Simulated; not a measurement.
## Electronic structure of BBr3 in real space

```cif
data_structure
_symmetry_space_group_name_H-M 'P 1'
_symmetry_Int_Tables_number 1
_cell_length_a 6.4676
_cell_length_b 6.4676
_cell_length_c 6.8700
_cell_angle_alpha 90.000
_cell_angle_beta 90.000
_cell_angle_gamma 120.000
_cell_volume 248.87
loop_
_atom_site_label
_atom_site_type_symbol
_atom_site_fract_x
_atom_site_fract_y
_atom_site_fract_z
_atom_site_occupancy
B1 B 0.33333 0.66667 0.25000 1
B2 B 0.66667 0.33333 0.75000 1
Br1 Br 0.04784 0.36359 0.25000 1
Br2 Br 0.68425 0.04784 0.75000 1
Br3 Br 0.63641 0.68425 0.25000 1
Br4 Br 0.95216 0.63641 0.75000 1
Br5 Br 0.31575 0.95216 0.25000 1
Br6 Br 0.36359 0.31575 0.75000 1
```

Space group P6₃/m.

All numbers below come from DFT PBE+D3(BJ), scalar-relativistic, plane waves, PAW.

The density is the valence pseudo-density of a PAW calculation; it isn't the true density close to the nuclei.

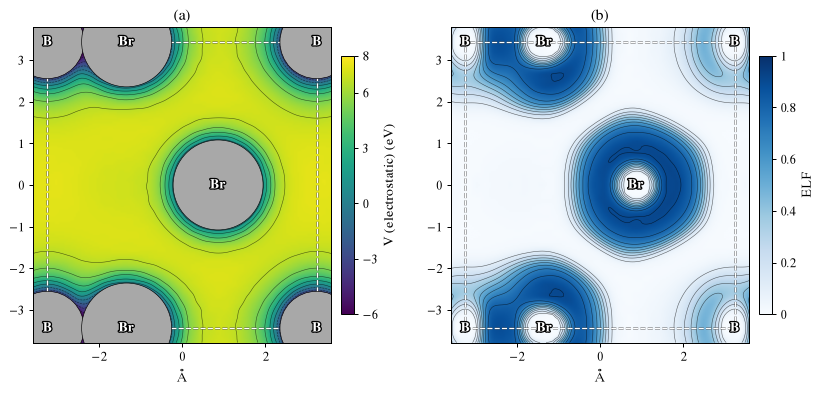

Figure 1. (a) electrostatic potential (local pseudopotential plus Hartree) felt by an electron; (b) ELF on the (010) plane of the conventional cell. Grey discs cover the atomic cores in the potential map.

> What do the fields say about this system?

The plane passes through B and Br nuclei.
B–Br (1.91 Å): the ELF peaks at about 0.90 between the atoms, as expected for a shared but strongly polarised pair.
The ELF also peaks beside Br, away from the bonds: lone-pair regions.
Outside the cores the potential energy rises away from the atoms and is highest about 2.3 Å from the nearest atoms; its zero is arbitrary.

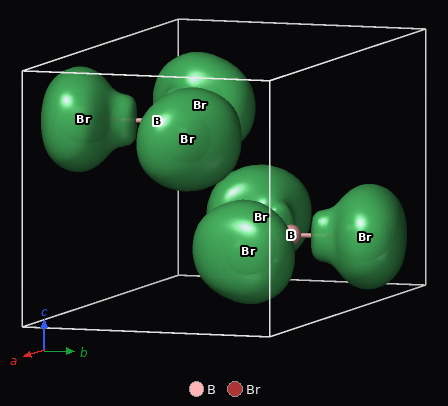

Figure 2. Isosurface of the ELF at 0.75 (green), seen at an oblique angle. Only the valence region is drawn (cores and ρ < 0.01 e/Å³ removed). Sticks mark near contacts.

> Where are the electrons localised?

The ELF exceeds this value in six regions on Br in which the atom's valence shell and bonds are merged, counted in one cell of 8 atoms. Any copies at cell faces, edges or corners count once.

> Metal or insulator at this level of theory?

It is gapped, with a Kohn–Sham gap of 3.6 eV on the k-point mesh, an upper bound to the gap of this method.

Cost: the PBE+D3(BJ) cell relaxation behind this (8 atoms in its input) needed 12 s (wall time) on 4 threads of Arm Neoverse V2, with a peak memory of 0.63 GiB. Command: `dft run input.yaml --threads 4 --pin off --max-ram 9216MiB --backend cpu --events-out ev --progress --plain --runs-dir out`. The host was shared, and the program was a development build.
